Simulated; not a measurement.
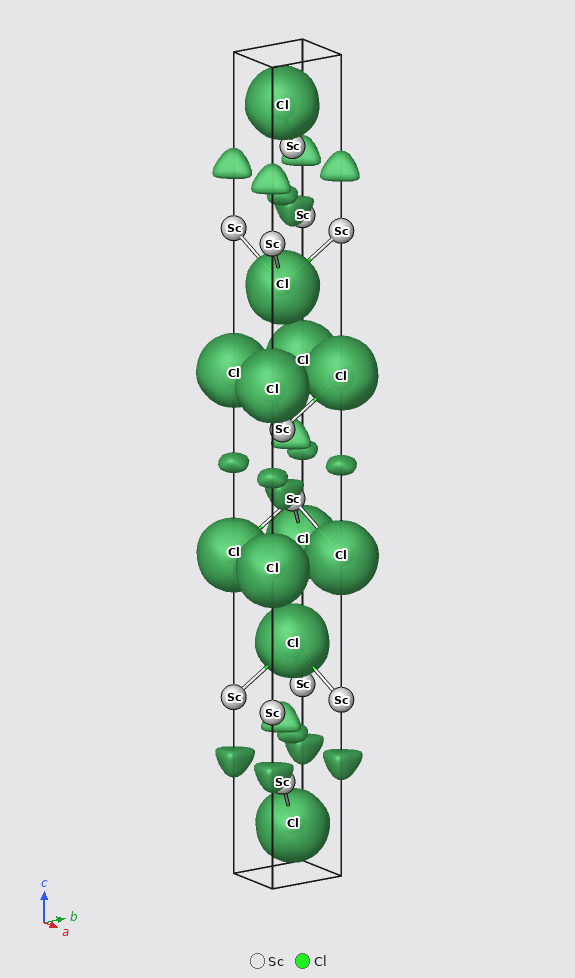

ScCl. Isosurface of the electron localisation function at 0.7 (green), seen slightly off an axis. Only the valence region is drawn (cores and ρ < 0.01 e/Å³ removed). Sticks mark near contacts.

Space group R-3m.

Method: DFT PBE+D3(BJ), scalar-relativistic, plane waves, PAW.

Core electrons are frozen (PAW), and the valence fields are smoothed inside the atomic spheres.

```xyz
12
Lattice="3.4615 0.0000 0.0000 -1.7307 2.9977 0.0000 0.0000 0.0000 26.3773" Properties=species:S:1:pos:R:3 pbc="T T T"
Sc    0.0000    0.0000    5.6582
Sc    1.7308    0.9992   14.4508
Sc    0.0000    1.9985   23.2431
Sc    1.7308    0.9992    3.1341
Sc    0.0000    1.9985   11.9265
Sc    0.0000    0.0000   20.7191
Cl    0.0000    1.9985    1.5209
Cl    0.0000    0.0000   10.3132
Cl    1.7308    0.9992   19.1056
Cl    0.0000    1.9985    7.2717
Cl    0.0000    0.0000   16.0640
Cl    1.7308    0.9992   24.8564
```

Q: Where are the electrons localised?

A: At this value the surface marks out six regions wrapped around Cl (the valence shell of each) and nine pockets between the atoms, centred on no nucleus (multi-centre or interstitial), counted in one cell of 12 atoms. Regions shared between cells count once.

Values along the shortest contacts:
Sc–Cl (2.57 Å): the ELF peaks at about 0.85 in the valence shell of Cl, 0.8 Å from its nucleus, and is about 0.30 at the midpoint.

Q: Metal or insulator at this level of theory?

A: It has no gap at the Fermi level at this level of theory.

The PBE+D3(BJ) cell relaxation behind this (4 atoms in its input) needed 11 min on one thread of Arm Neoverse N1, with a peak memory of 0.87 GiB. Command: `dft run input.yaml --threads 1 --pin off --max-ram 2560MiB --backend cpu --events-out ev --progress --plain --runs-dir out`. The host was shared, and the program was a development build.
